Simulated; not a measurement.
Read the following structure.

```
Ti O
1.0
     3.23770    0.00000    0.00000
     0.00000    3.03100    0.00000
     0.00000    0.00000    5.24984
Ti O
2 2
Direct
  0.00000 0.50000 0.16667
  0.00000 0.00000 0.66667
  0.50000 0.00000 0.08572
  0.50000 0.50000 0.58572
```

> Work out the structure from the coordinates.

The stoichiometry is TiO. The symmetry is that of Amm2 (No. 38), on a base-centred orthorhombic lattice. The cell has 4 atoms, namely 2 Ti, 2 O. The Ti atoms are each bonded to six O in a distorted trigonal prismatic arrangement at 2.26 to 2.73 Å. O sits among six Ti in a distorted trigonal prismatic arrangement at 2.26 to 2.73 Å. Some metal-metal contacts may not be counted. The bonds build a three-dimensional framework.

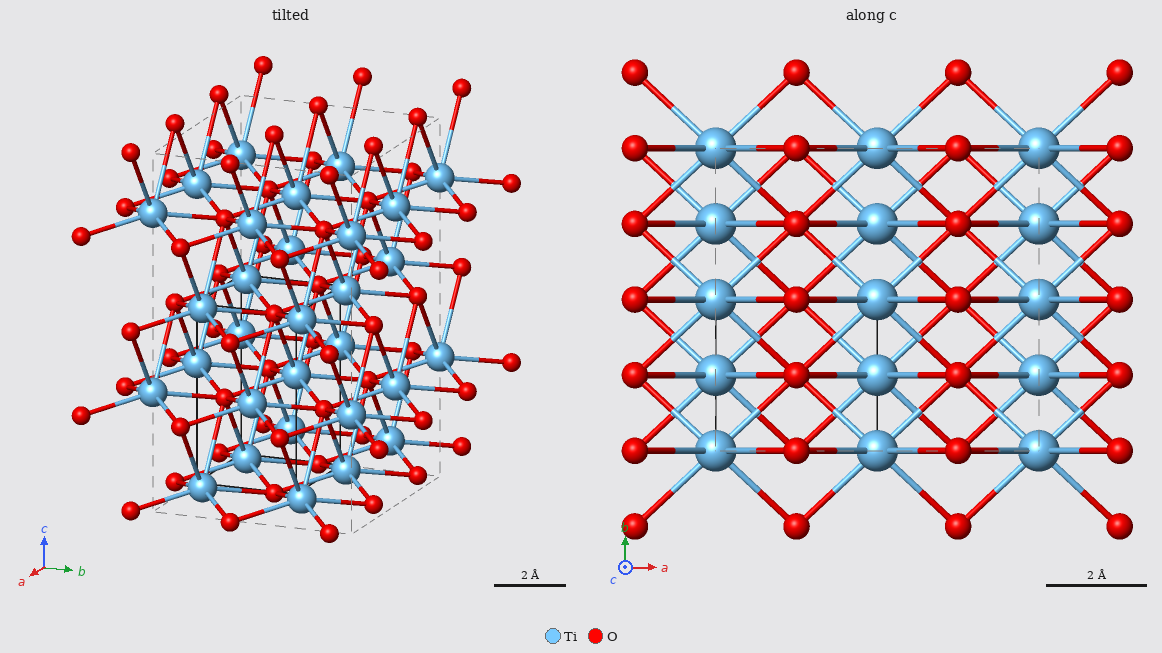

Drawn in the ball-and-stick manner and seen slightly off an axis and along the c axis. The solid frame is a single conventional unit cell within a 2×2×2 block. A few atoms beyond the faces are included.

It goes back to a structure as deposited in the Crystallography Open Database. The cell was then strained or its atoms displaced on purpose. The program was used for an electronic-structure calculation on it.

At this level of theory the cell isn't at rest (stretched, at -35 GPa), so its distances can differ from those at equilibrium, the more so the softer the solid.

Time and hardware: the PBEsol single point behind this (2 atoms in its input) took 18 s on one thread of Arm Neoverse V2, with a peak memory of 0.56 GiB. The command was `dft run input.yaml --threads 1 --pin off --max-ram 2560MiB --backend cpu --events-out ev --progress --plain --runs-dir out`. The host was shared, and the program was a development build.
